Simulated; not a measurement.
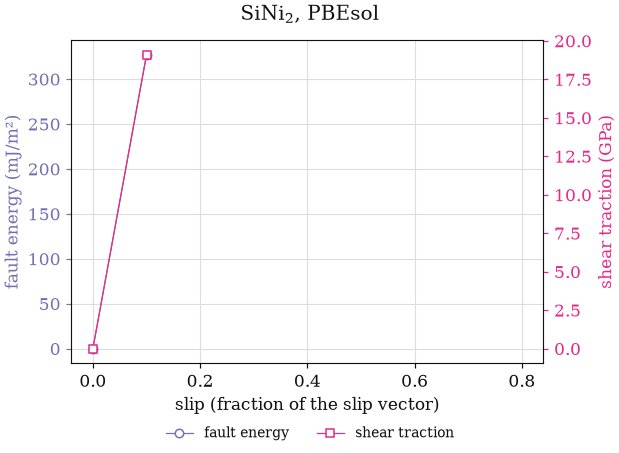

The figure shows the fault energy and shear traction against slip for SiNi₂, space group P6_3/mmc (No. 194).

Structure:
```xyz
12
Lattice="-3.8685 0.0000 0.0000 -1.9342 -3.3502 0.0000 0.0000 0.0000 9.8340" Properties=species:S:1:pos:R:3 pbc="T T T"
Si   -1.9342   -1.1167    3.0731
Si   -1.9342   -1.1167    7.9901
Si   -3.8685   -2.2335    0.6146
Si   -3.8685   -2.2335    5.5316
Ni    0.0000    0.0000    4.3024
Ni    0.0000    0.0000    9.2193
Ni   -1.9342   -3.3502    1.8439
Ni   -1.9342   -3.3502    6.7609
Ni   -1.9342   -1.1167    0.6146
Ni   -1.9342   -1.1167    5.5316
Ni   -3.8685   -2.2335    3.0731
Ni   -3.8685   -2.2335    7.9901
```

Calculation: rigid slide of a crystal across a plane by tilting cell vector c, one fault a cell, unrelaxed, by plane-wave density functional theory with PAW datasets, free energies less that of the undisturbed cell; scalar-relativistic. Level: PBEsol, no spin polarisation.

wave cutoff 420 eV; k mesh 14×14×5; occupations Gaussian; smearing width 0.15 eV; k shift (0, 0, 0) (mesh steps); start relaxed; height of the cut 0 (fraction of cell vector c); slip vector (1, 0) (multiples of cell vectors a and b).

The points at slip 0.6 and 0.8 follow from computed ones by symmetry.

The points at slip 0.2, 0.4, 0.6 and 0.8 are left out of the plot. What values does the calculation give there?

| slip (fraction of the slip vector) | fault energy (mJ/m²) | shear traction (GPa) |
| --- | --- | --- |
| 0.2 | 1740.8 | 57 |
| 0.4 | 8756.7 | 89 |
| 0.6 | 8756.7 | −89 |
| 0.8 | 1740.8 | −57 |

Limits of the calculation: atoms far too close at some points of the scan; no spin polarisation, a magnetic state may lie lower.

Time and hardware: 4 of the runs behind this (PBEsol single point; inputs of 12 atoms) took 24 s to 4.8 min of wall time each, on 2 threads of Intel Xeon Platinum 8259CL (Skylake/Cascade Lake). Launch command: `dft run input.yaml --threads 2 --pin off --max-ram 5120MiB --backend cpu --events-out ev --progress --plain --runs-dir out`. The hosts were shared, and the program was a development build.
